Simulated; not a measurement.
# Geometry relaxation of TaSe$_{2}$

System: TaSe$_{2}$ (3 atoms in the cell).
Method: DFT PBE+D3(BJ), scalar-relativistic, plane waves, PAW, no spin polarisation.

The structure derives from a Materials Project entry.

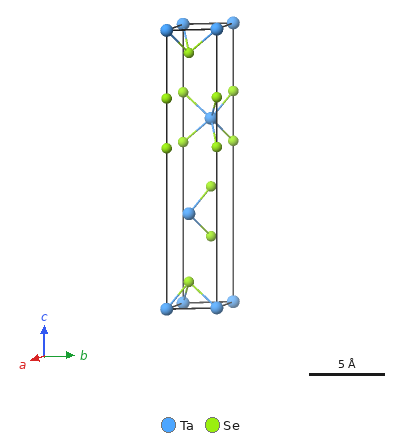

Fig. 1: The structure as given in the input (ball-and-stick view of the cell 3 times as large as that of the calculation, set on its symmetry axes, seen slightly off an axis). Near neighbours in the crystal (not all of them lie inside the picture): Ta has 6 Se at 2.59 to 2.60 Å; Se has 3 Ta at 2.59 to 2.60 Å.

## Results in brief

- outcome: converged
- space group (tolerance 0.01 Å): R3m (160)
- electrons treated: 45
- free energy: −20874.1744 eV
- Fermi energy: 11.727 eV
- gap on the k-point mesh: none (metallic)
- pressure: −0.03 GPa
- final volume: 63.65 Å³
- largest force (length of the vector) at the end: 0.002 eV/Å
- final cell: a = 6.575 Å, b = 6.575 Å, c = 6.575 Å, α = 30.18°, β = 30.18°, γ = 30.18°
- hardware: 2 threads of Arm Neoverse V2, 24 GiB of memory available, shared host
- wall time: 82 s (CPU time 2.7 min)
- peak memory: 0.8 GiB

## Notes

Spin–orbit coupling is left out, which matters for Ta.

## Input file
```yaml
crystal:
  lattice:
    - [1.711717043, 0.9882602956, 6.2713376766]
    - [-1.711717043, 0.9882602956, 6.2713376766]
    - [0.0, -1.9765205912, 6.2713376765]
  atoms:
    - { symbol: Ta, position: [5.0552e-06, 5.0552e-06, 5.0552e-06] }
    - { symbol: Se, position: [0.2441664968, 0.2441664968, 0.2441664968] }
    - { symbol: Se, position: [0.422828448, 0.422828448, 0.422828448] }
basis:
  ecutwfc: 420
kpoints:
  mp_grid: { grid: [15, 15, 15] }
hamiltonian:
  xc: pbe
  dispersion: d3bj
scf:
  occupations: { method: gaussian, width: 0.1 }
output:
  forces: true
  stress: true
  eigenvalues: true
  write_density: true
  write_potential: true
  elf: true
  volumetric_format: npy
relax:
  adjacent_minimum: "off"
  f_tol: 0.005
  max_steps: 80
  cell: { stress_tol: 0.05 }
```

Launched with:
```bash
dft run input.yaml --threads 2 --pin off --max-ram 5120MiB --backend cpu --events-out ev --progress --plain --runs-dir out
```

## Output
```
basis.fft_grid_basis auto: the FFT boxes are laid along the combinations [[1, -1, 0], [0, 1, 0], [0, -1, 1]] of the cell's own vectors, 3.423, 6.575 and 3.423 Å long. The dense box has 24×45×24 points. Along the cell's own vectors, as sized, it would have 45×45×45, 3.52 times as many. Of the 6 symmetry operations that the crystal satisfies within crystal.symmetry.tolerance (time reversal apart; of a slab, those that keep its plane) the dense box along the cell's own vectors carries 6, and the one as laid loses 4 of those. basis.fft_grid_basis: typed keeps the cell's own vectors: state it where this run's energies or levels are differenced outside the engine with another run's, or held beside a run that keeps those vectors. Those combinations have planes normal to reciprocal vector 3, as the cell's own vectors have. Each planar average written beside output.write_density, output.write_potential has a row for each plane of the box: 24. The volumetric files lie along those combinations, not along the cell's own vectors: a cube or XSF file states them, and fields.json those of NumPy files.
Engine: dft, aarch64-unknown-linux-gnu
Pseudopotentials: kind: paw
Pseudopotential: Ta, paw, valence charge 13, recommended cutoff 420 eV (normal), Ta.paw
Pseudopotential: Se, paw, valence charge 16, recommended cutoff 420 eV (normal), Se.paw
Functional definition: PBE
  parameter kappa = 0.804
  parameter beta = 0.06672455060314922
  exchange = pbe_x(kappa = kappa, mu = beta*pi^2/3)
  correlation = pbe_c(beta = beta)
Crystal: 3 atoms, lattice volume = 63.652 Å³
Basis set: ecut = 420 eV, 1221 PW (Γ), FFT grids on a1−a2, a2, −a2+a3, exchange–correlation on 48×90×48 points (8 copies of the dense FFT grid, shifted against one another)
Bands: 27, of which v1, the nominal top of the filled ones, is band 23 counted from 1 (22 counted from 0)
Symmetry: 6 space group operations
Space group: R3m (ITA 160), of the structure as read, at distance tolerance 4.0e-5 Å
k-points: 344 of 3375 (time reversal used)
Non-local potential: Ta, projectors of the file, l = 0: 3, l = 1: 2, l = 2: 2, l = 3: 1
Non-local potential: Se, projectors of the file, l = 0: 2, l = 1: 2, l = 2: 3, l = 3: 1
PAW form: soft (Blöchl's): semilocal exchange-correlation on the pseudo side does not see the compensation charge
PAW one-centre angular grid: Ta, 590 points (default); XC on 64 Gauss nodes
PAW one-centre angular grid: Se, 590 points (default); XC on 64 Gauss nodes
Initial density: superposition of atomic densities (neutral atoms: chi_scale 0, normalization atom), corrected by the library's trained network
Initial wavefunctions: pseudopotential atomic-orbital guess
Functional: x = pbe(κ = 0.804, μ = 0.2195149727645171), c = pbe(β = 0.06672455060314922)
SCF iter   1: F=—  HF=-20874.171589 eV  |F-HF|=—  |Δ(HF+E_count)|=         —  Δρ=4.19e-3  dr2=2.17e-2  ethr=1.77e-3  ⟨swp⟩=5.3  Hψ=37890  notcnv=0
preconditioner: auto → LDOS  [metal: Δε(μ)=0.001 eV  Ē_g=8.443 eV  σ=0.100 eV  W_gap=0.01  n_scr=22 (ndim 8)  ℏωp=19.2 eV  f_vac=0.027  D(μ)=2.67/eV (n_scr^D=28)  β→1.0]
SCF iter   2: F=—  HF=-20874.174595 eV  |F-HF|=—  |Δ(HF+E_count)|=   3.01e-3  Δρ=1.41e-3  dr2=1.31e-3  ethr=4.83e-5  ⟨swp⟩=2.1  Hψ=13942  notcnv=0  defer=36
SCF iter   3: F=—  HF=-20874.174535 eV  |F-HF|=—  |Δ(HF+E_count)|=   5.97e-5  Δρ=6.63e-4  dr2=9.88e-4  ethr=2.92e-6  ⟨swp⟩=2.0  Hψ=16667  notcnv=0  defer=36
SCF iter   4: F=—  HF=-20874.174372 eV  |F-HF|=—  |Δ(HF+E_count)|=   1.63e-4  Δρ=2.20e-4  dr2=1.10e-4  ethr=2.20e-6  ⟨swp⟩=2.9  Hψ=16796  notcnv=0  defer=36
SCF iter   5: F=—  HF=-20874.174362 eV  |F-HF|=—  |Δ(HF+E_count)|=   9.56e-6  Δρ=4.41e-5  dr2=2.84e-6  ethr=2.43e-7  ⟨swp⟩=2.0  Hψ=10566  notcnv=0  defer=36
SCF iter   6: F=—  HF=-20874.174356 eV  |F-HF|=—  |Δ(HF+E_count)|=   6.00e-6  Δρ=1.06e-5  dr2=7.66e-8  ethr=2.22e-10  ⟨swp⟩=8.0  Hψ=70062  notcnv=0
SCF iter   7: F=-20874.174356 eV  HF=-20874.174356 eV  |F-HF|=1.89e-9  |Δ(HF+E_count)|=   4.37e-9  Δρ=3.15e-6  dr2=4.97e-9  ethr=1.70e-10  ⟨swp⟩=6.1  Hψ=59999  notcnv=0
SCF 1 converged in 7 iterations: F = -20874.174356 eV  dr2 = 4.97e-9
  greatest PAW one-centre occupation: 1.000 electrons in one spin orbital (limit 2), on the Se atom at site 1 (counted from 0), in its partial waves of l = 2
relax step   1: F+E_penalty+E_count = -20874.17435597 eV  Δ(F+E_penalty+E_count) = +0.000e0 eV  max|allowed force component| = 2.156e-3 eV/Å  Δτ_max = 0.0000 Å  P = -0.028 GPa  Ω = 63.652 Å³  (7 SCF iters, dr2 threshold 1.00e-7 eV, accepted)
Initial density: handed on by an earlier stage of this run
Initial wavefunctions: pseudopotential atomic-orbital guess (no wavefunctions were taken with the density)
iter 1 solved again at ethr=5.07e-8 eV; its pass at ethr=3.10e-3 eV (dr2=2.28e-5 eV) is discarded
SCF iter   1: F=—  HF=-20874.174362 eV  |F-HF|=—  |Δ(HF+E_count)|=         —  Δρ=3.14e-6  dr2=4.91e-9  ethr=5.07e-8  ⟨swp⟩=3.8  Hψ=63500  notcnv=0
preconditioner: auto → LDOS  [metal: Δε(μ)=0.002 eV  Ē_g=8.413 eV  σ=0.100 eV  W_gap=0.01  n_scr=22 (ndim 8)  ℏωp=19.2 eV  f_vac=0.027  D(μ)=2.68/eV (n_scr^D=28)  β→1.0]
SCF iter   2: F=—  HF=-20874.174356 eV  |F-HF|=—  |Δ(HF+E_count)|=   5.57e-6  Δρ=1.08e-6  dr2=1.21e-9  ethr=1.09e-11  ⟨swp⟩=3.1  Hψ=22034  notcnv=0
SCF iter   3: F=—  HF=-20874.174356 eV  |F-HF|=—  |Δ(HF+E_count)|=  7.28e-12  Δρ=4.95e-7  dr2=2.34e-10  ethr=2.68e-12  ⟨swp⟩=2.0  Hψ=13126  notcnv=0
SCF iter   4: F=-20874.174356 eV  HF=-20874.174356 eV  |F-HF|=0.00e0  |Δ(HF+E_count)|=  2.91e-11  Δρ=2.01e-7  dr2=1.83e-11  ethr=1.00e-12  ⟨swp⟩=5.1  Hψ=47082  notcnv=0
SCF 2 converged in 4 iterations: F = -20874.174356 eV  dr2 = 1.83e-11
relax step   2: F+E_penalty+E_count = -20874.17435597 eV  Δ(F+E_penalty+E_count) = -1.462e-9 eV  max|allowed force component| = 2.180e-3 eV/Å  Δτ_max = 0.0000 Å  P = -0.028 GPa  Ω = 63.652 Å³  stress off target by 3.01e-2 GPa  SCF on the basis re-selected at this cell (its energy is not comparable with the rows above)  (4 SCF iters)
```

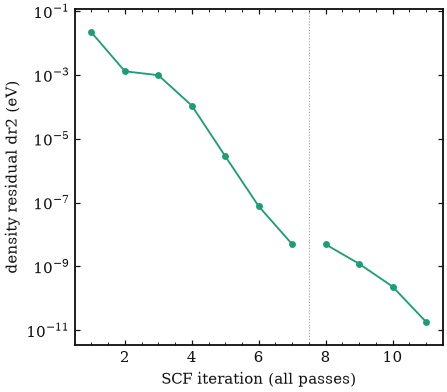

Fig. 2: Convergence of the self-consistent field: density residual dr2 against the SCF iteration. The dotted lines part the SCF passes of the relaxation: geometry steps, rejected trials and re-solves on a re-selected basis. The passes take 7 and 4 iterations.

```
basis re-selected at this cell: Δ(F+E_penalty+E_count) = -1.462e-9 eV, ΔP = +0.000 GPa vs the last step (what re-selecting the basis moved, of the pressure what is left beyond the Pulay correction that the steps carried, after the strain that the cell walked since its last selection, with what the two solves' SCF thresholds leave and, on support functions, any second-order correction that the steps lacked; it is no measure of the basis error at this ecutwfc). This SCF's stress stands 3.01e-2 GPa from its target on what of the cell is left free (relax.cell.stress_tol is 5.00e-2 GPa) and its largest allowed force component is 2.18e-3 eV/Å (relax.f_tol is 5.00e-3 eV/Å): within both
SCF converged after 4 iterations
Free energy (F): -20874.174356 eV
Harris-Foulkes:  -20874.174356 eV  (|F-HF|=0.00e0)
Internal energy: -20874.160944 eV  (E = F + TS)
E sigma→0 (E₀):  -20874.167650 eV
Entropy (-TS):   -0.013412 eV (-4.471 meV/atom)
Fermi energy:    11.726561 eV
--- Per-component energies (eV) ---
  E_band       = -846.355490
  E_kinetic    = 604.888797
  E_local      = -5384.968495  (includes V_loc(G=0)·N_el)
  E_nonlocal   = -1177.198820
  E_hartree    = 2594.019432
  E_xc         = -428.173878
  E_vxc        = -402.168298  (∫ρ·V_xc dr)
  E_paw        = -12219.086789  (= ΣΔE_a)
  E_vpaw       = 325.053349  (= ΣTr[D̂ρ^β])
  E_aug_tail   = -0.001008  (compensation charges beyond the density's cutoff)
  E_ewald      = -4862.265074
  E_disp       = -1.375108  (pairwise vdW)
  E_smearing   = -0.013412  (= −TS)
  E_closure    = 0.000000  (closes the sum)
  Σ components = -20874.174356   (vs F -20874.174356, Δ=0.00e0)
--- Forces (eV/Å), atoms counted from 1 ---
  atom   1  Ta     0.00000000     0.00000000    -0.00011824
  atom   2  Se     0.00000000    -0.00000000     0.00217966
  atom   3  Se     0.00000000     0.00000000    -0.00206266
  max |Σ_I F_I| component: 1.24e-6 eV/Å
--- Stress (GPa, compression-positive) ---
       -0.026634       0.000000       0.000000
        0.000000      -0.026634       0.000000
        0.000000       0.000000      -0.030052
  P = ⅓ Tr σ = -0.0278 GPa (-0.278 kbar)
--- Band table (eV; the first three rows and the last of 344) ---
  k-point 0: bands = ["-56.2660", "-35.4801", "-35.4801", "-35.4687", "-35.4687", "-35.4652", "-35.4652", "-35.4581", "-35.4549", "-35.4549", "-35.4482", "-22.7733", "-22.6984", "-22.6984", "-2.6412", "-0.9584", "5.4197", "9.8589", "9.8589", "10.8510", "10.8510", "11.7668", "11.9950", "14.8755", "14.8755", "15.2004", "15.2004"]
  k-point 1: bands = ["-56.2656", "-35.4801", "-35.4800", "-35.4687", "-35.4686", "-35.4652", "-35.4652", "-35.4581", "-35.4550", "-35.4549", "-35.4482", "-22.7712", "-22.7083", "-22.7007", "-2.5814", "-0.9397", "5.5036", "9.6357", "9.9130", "10.6230", "10.7359", "11.7080", "12.0389", "14.8193", "14.9524", "14.9795", "15.1658"]
  k-point 2: bands = ["-56.2645", "-35.4801", "-35.4797", "-35.4687", "-35.4683", "-35.4653", "-35.4652", "-35.4579", "-35.4551", "-35.4550", "-35.4480", "-22.7654", "-22.7361", "-22.7070", "-2.4074", "-0.8852", "5.7450", "9.0740", "10.0651", "10.0887", "10.4473", "11.5309", "12.0128", "14.4208", "14.9878", "15.0048", "15.3273"]
  k-point 343: bands = ["-56.2656", "-35.4801", "-35.4800", "-35.4687", "-35.4686", "-35.4653", "-35.4652", "-35.4580", "-35.4549", "-35.4549", "-35.4483", "-22.7713", "-22.7083", "-22.7007", "-2.1982", "-1.5419", "6.9445", "8.7702", "9.5783", "9.8542", "10.8382", "10.8842", "12.8648", "14.8469", "14.8988", "15.0060", "15.2181"]
--- Relaxed structure (1 steps of the walk, 1 accepted, 1 SCFs on fresh bases) ---
  F+E_penalty+E_count = -20874.17435597 eV   max|allowed force component| = 2.180e-3 eV/Å   (the final SCF, on the basis selected at the relaxed cell)
  cell:  # Å, volume = 63.6524 Å³
    - [1.7117170430411186, 0.9882602954704957, 6.271337676583333]
    - [-1.7117170430411186, 0.9882602954704957, 6.271337676583333]
    - [0.0, -1.9765205912582846, 6.271337676533333]
  atoms:
    - { symbol: Ta, position: [5.0552e-6, 5.0552e-6, 5.055200000000001e-6] }
    - { symbol: Se, position: [0.2441664968, 0.2441664968, 0.24416649680000005] }
    - { symbol: Se, position: [0.422828448, 0.422828448, 0.422828448] }
```

## Trajectory as extended XYZ (Å, eV, eV/Å), 2 frames, from step=1 to step=2
```
3
Lattice="1.7117 0.9883 6.2713 -1.7117 0.9883 6.2713 0.0000 -1.9765 6.2713" Properties=species:S:1:pos:R:3:forces:R:3 step=1 energy=-20874.17436 pressure_GPa=-0.03
Ta    0.0000    0.0000    0.0001    0.0000   0.0000  -0.0001
Se    0.0000    0.0000    4.5938    0.0000   0.0000   0.0021
Se    0.0000    0.0000    7.9551    0.0000   0.0000  -0.0020
3
Lattice="1.7117 0.9883 6.2713 -1.7117 0.9883 6.2713 0.0000 -1.9765 6.2713" Properties=species:S:1:pos:R:3:forces:R:3 step=2 energy=-20874.17436 pressure_GPa=-0.03
Ta    0.0000    0.0000    0.0001    0.0000   0.0000  -0.0001
Se    0.0000    0.0000    4.5938    0.0000   0.0000   0.0022
Se    0.0000    0.0000    7.9551    0.0000   0.0000  -0.0021
```

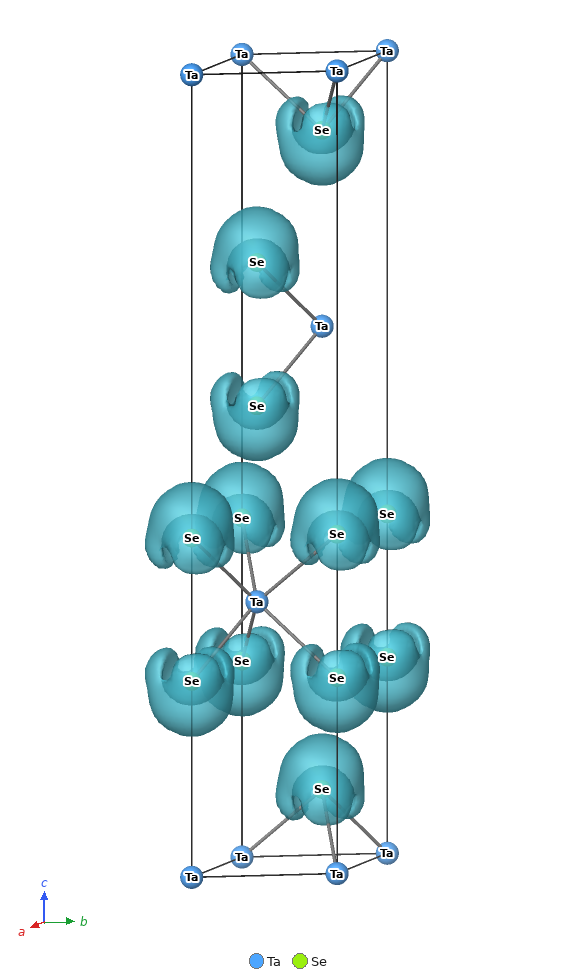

Fig. 3: Isosurface of the ELF at 0.75 (cyan), seen slightly off an axis. Only the valence region is drawn (cores and ρ < 0.01 e/Å³ removed). Sticks mark near contacts. The outline is the cell set on symmetry axes. Values along the shortest contacts: Ta–Se (2.59 Å): the ELF is about 0.50 at the midpoint. In a PAW calculation such maps are meaningful between the atoms, not at the nuclei.

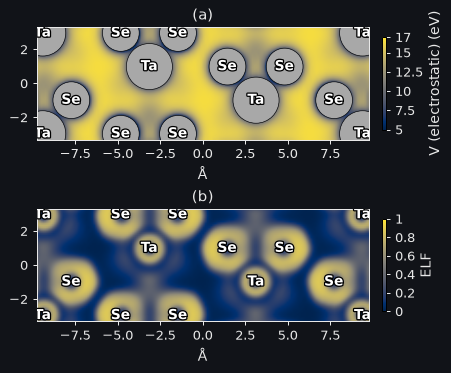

Fig. 4: (a) electrostatic potential energy of an electron; (b) electron localisation function on the (110) plane of the conventional cell. Grey discs, where drawn, cover atomic cores. Atoms in the plane: Ta and Se. Ta–Se (2.59 Å): the ELF is about 0.50 at the midpoint. The strong features right at Ta lie inside the PAW spheres (semicore, d or f shells) and say nothing about bonding. Outside the cores the potential energy rises away from the atoms and is highest about 2.4 Å from the nearest atoms; outside the discs it spans about 11 eV, and its zero is arbitrary.
